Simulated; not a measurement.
# TiO2: what the fields show

Input file:

```
crystal:
  lattice:
    - [-1.8888957585, 1.8888957585, 4.7917385078]
    - [1.8888957585, -1.8888957585, 4.7917385078]
    - [1.8888957585, 1.8888957585, -4.7917385078]
  atoms:
    - { symbol: Ti, position: [0.0, 0.0, 0.0] }
    - { symbol: Ti, position: [0.75, 0.25, 0.5] }
    - { symbol: O, position: [0.9572855798, 0.4572855798, 0.5] }
    - { symbol: O, position: [0.2072855798, 0.2072855798, 0.0] }
    - { symbol: O, position: [0.5427144202, 0.0427144202, 0.5] }
    - { symbol: O, position: [0.7927144202, 0.7927144202, 0.0] }
kpoints:
  mp_grid: { grid: [6, 6, 6] }
  band_path:
    path:
      - [0.0, 0.0, 0.0]
      - [0.0, 0.0, 0.5]
      - [0.25, 0.25, 0.25]
      - [0.0, 0.5, 0.0]
      - [0.5, 0.5, -0.5]
      - [0.288848099, 0.711151901, -0.288848099]
      - [-0.288848099, 0.288848099, 0.288848099]
      - [-0.077696198, 0.077696198, 0.5]
      - [0.5, 0.5, -0.077696198]
      - [0.0, 0.0, 0.4375]
      - [0.3, 0.3, -0.3]
    npoints: 1
hamiltonian:
  xc: hse06
scf:
  occupations: { method: fixed }
  n_extra_bands: 5
output:
  forces: true
  stress: true
  eigenvalues: true
  write_density: true
  write_potential: true
  elf: true
  volumetric_format: npy
```

Launched as:

```sh
dft run input.yaml --threads 4 --pin off --max-ram 6451MiB --backend cpu --events-out ev --progress --plain --runs-dir out
```

Below, planes, directions and counts refer to the conventional cell (a = 3.78 Å, b = 3.78 Å, c = 9.58 Å, α = 90.00°, β = 90.00°, γ = 90.00°).

Space group I4₁/amd; a cell that goes back to a database of computed crystals (as listed there, or changed since), not necessarily the ambient phase; started from the database structure prototype, which need not be the ambient phase; computed pressure about −3 GPa in this cell; computed without spin polarisation.

Method: DFT, HSE06, plane waves, PAW.

The density is the valence pseudo-density of a PAW calculation; it isn't the true density close to the nuclei.

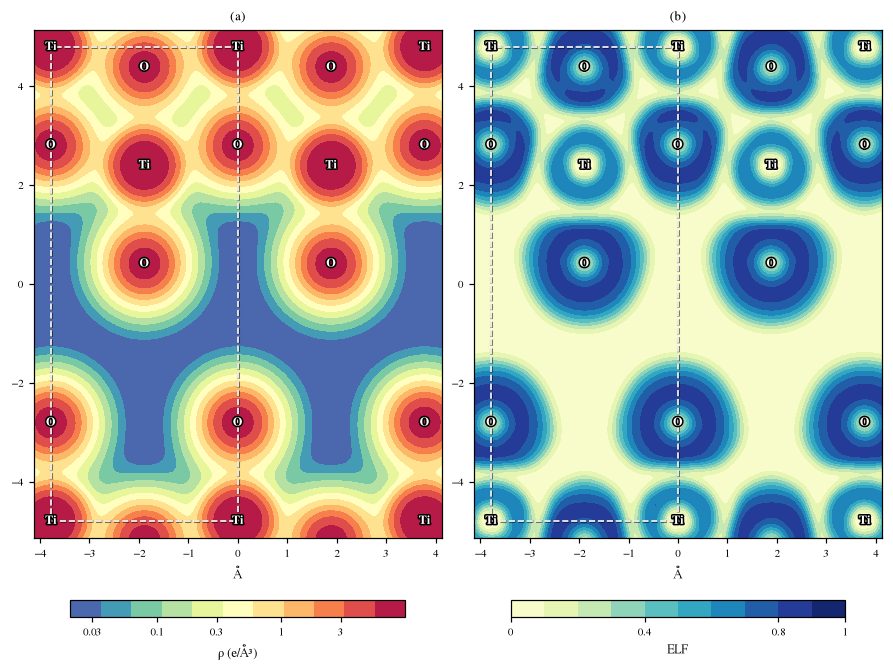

Figure 1. (a) valence electron density; (b) ELF on the (010) plane of the conventional cell.

What do the fields say about this system?

The plane passes through Ti and O nuclei. Ti–O (1.93 Å): ρ is about 0.75 e/Å³ halfway; the ELF peaks at about 0.85 in the valence shell of O, 0.6 Å from its nucleus, and is about 0.20 at the midpoint; no localised pair shows between them. Ti–O (1.99 Å): the density is about 0.67 e/Å³ at the midpoint; the ELF peaks at about 0.85 in the valence shell of O, 0.6 Å from its nucleus, and is about 0.20 at the midpoint: no shared electron pair shows on this line. Between the atoms the lowest density in this plane is 0.02 e/Å³. The features right at Ti lie inside the PAW spheres, where the map follows smoothed inner orbitals and isn't to be read closely.

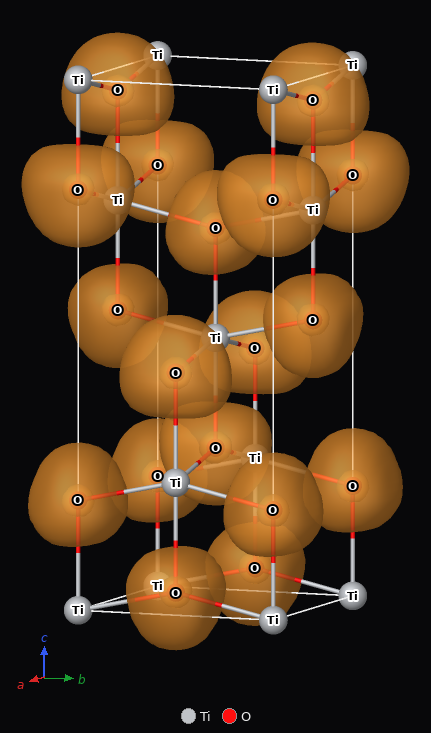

Figure 2. Isosurface of the ELF at 0.6 (orange), seen slightly off an axis. Core shells and regions of very low density are left out. Sticks mark near contacts.

Where are the electrons localised?

At this value the surface marks out eight regions wrapped around O (the valence shell of each), counted in one cell of 12 atoms. Any copies at cell faces, edges or corners count once.

Does the calculation give a band gap?

It is gapped, with a Kohn–Sham gap of 3.6 eV at the computed k-points (the band edges may lie off the mesh, which would make the gap smaller).

The HSE06 single point behind this (6 atoms in its input) took 2.3 min of wall time on 4 threads of Arm Neoverse V1, with a peak memory of 2.7 GiB. The host was shared, and the program was a development build.
